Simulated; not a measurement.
A periodic structure is given below.

```
Al Ga N
1.0
     5.04341    0.00000    0.00000
     0.00000    3.13007    0.00000
    -0.00321    0.00000    5.49926
Al Ga N
3 1 4
Direct
  0.50083 0.50000 0.16698
  0.00142 0.50000 0.83512
  0.00167 0.00000 0.33217
  0.50030 0.00000 0.66566
  0.11075 0.00000 0.66498
  0.12170 0.50000 0.16578
  0.62433 0.50000 0.84156
  0.62260 0.00000 0.32775
```

> What does this file describe?

Formula: Al3GaN4. Space group: Pm (No. 6). Lattice: primitive monoclinic. Counting shared atoms by their share gives 3 Al, 1 Ga, 4 N, or 8 atoms. About every Al there are four N in a tetrahedral arrangement at 1.90 to 1.92 Å. The Ga atoms are each bonded to four N in a tetrahedral arrangement at 1.94 to 1.96 Å. The numbers of neighbours within bonding distance are N 4. The bonds build a three-dimensional framework.

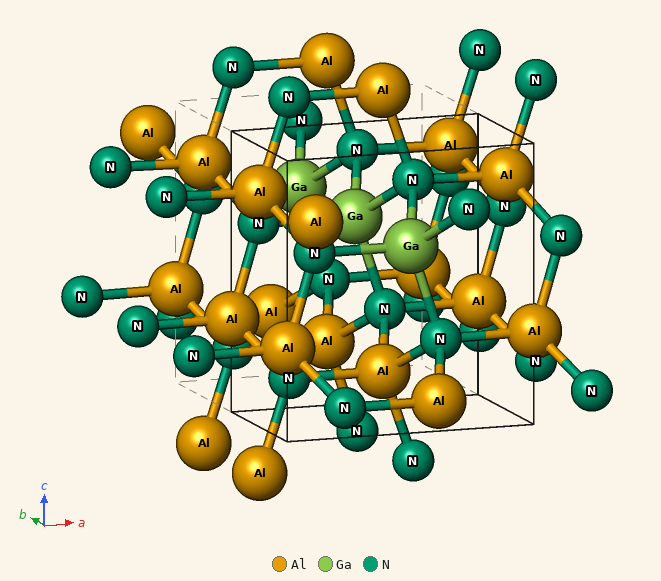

We look at a ball-and-stick model of the crystal slightly off an axis. The picture spans 1×2×1 cells, one conventional unit cell being drawn with solid lines. Atoms outside the box are added where they are bonded to one inside.

The model was built from a structure listed in the Materials Project. The cell was then strained or its atoms displaced on purpose. The atoms were relaxed in a fixed cell with DFT PBEsol, scalar-relativistic, plane waves, PAW.

Run time: the PBEsol relaxation behind this (8 atoms in its input) needed 37 s of wall time on 2 threads of Arm Neoverse V1, with a peak memory of 0.42 GiB. The command was `dft run input.yaml --threads 2 --pin off --max-ram 5120MiB --backend cpu --events-out ev --progress --plain --runs-dir out`. The host was shared with other jobs. The program was a development build.
